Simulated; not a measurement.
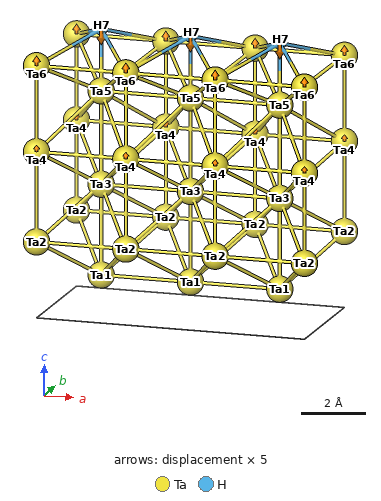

This is a constrained relaxation of a slab of composition Ta6H (cut from the Fm-3m phase). The starting structure is drawn; orange arrows show the displacements, 5 times their true length.

Style: ball-and-stick. Shown: the 3 × 1 repeat of the cell, outlined in the plane, without the vacuum, slightly off an axis.

Case: H put over a Ta atom of a lower plane. The slab is the (1 1 0) face of Ta with H on it. 3 atoms are held fixed.

The calculation used DFT PBEsol, scalar-relativistic, plane waves, PAW. Settings: plane-wave cutoff 420 eV; k-point mesh 10 × 7 × 1; occupations gaussian; smearing width 0.1 eV; no spin polarisation; dipole correction; atoms relaxed in a fixed cell; force threshold 0.03 eV/Å; at most 70 steps.

Atoms of which element are displaced furthest, and by how much?

Answer. Hydrogen: up to 0.11 Å, against 0.07 Å for tantalum.

Describe the change and its energy.

Answer. The largest move is that of H7, 0.11 Å along the normal (−c). By element the largest moves are H 0.11 Å, Ta 0.07 Å. The cell doesn't change. Among the contacts that change: Ta5–H7 2.020 → 1.924 Å, Ta6–H7 2.679 → 2.631 Å, Ta2–Ta4 2.937 → 2.984 Å, Ta5–Ta6 2.833 → 2.870 Å. Over 2 accepted moves (4 points after the start) the energy falls by 60.3 meV per cell of the calculation. The largest force component left free by the constraints goes from 0.62 to 0.019 eV/Å. The line search rejected the trial step at point 1 of the run, counted from 0. 1 step only repeated the SCF at the same geometry.

Limits of the set-up: the periodic images lie only 3.0 Å apart, so the values are limited by the cell's size.

Cost: the PBEsol relaxation behind this (7 atoms in its input) needed 97 s on 4 threads of Intel Xeon at 2.5 GHz (Skylake/Cascade Lake), with a peak memory of 0.86 GiB. The command was `dft run input.yaml --threads 4 --pin off --max-ram 10240MiB --backend cpu --events-out ev --progress --plain --runs-dir out`. The host was shared, so the time is rough. The program was a development build.
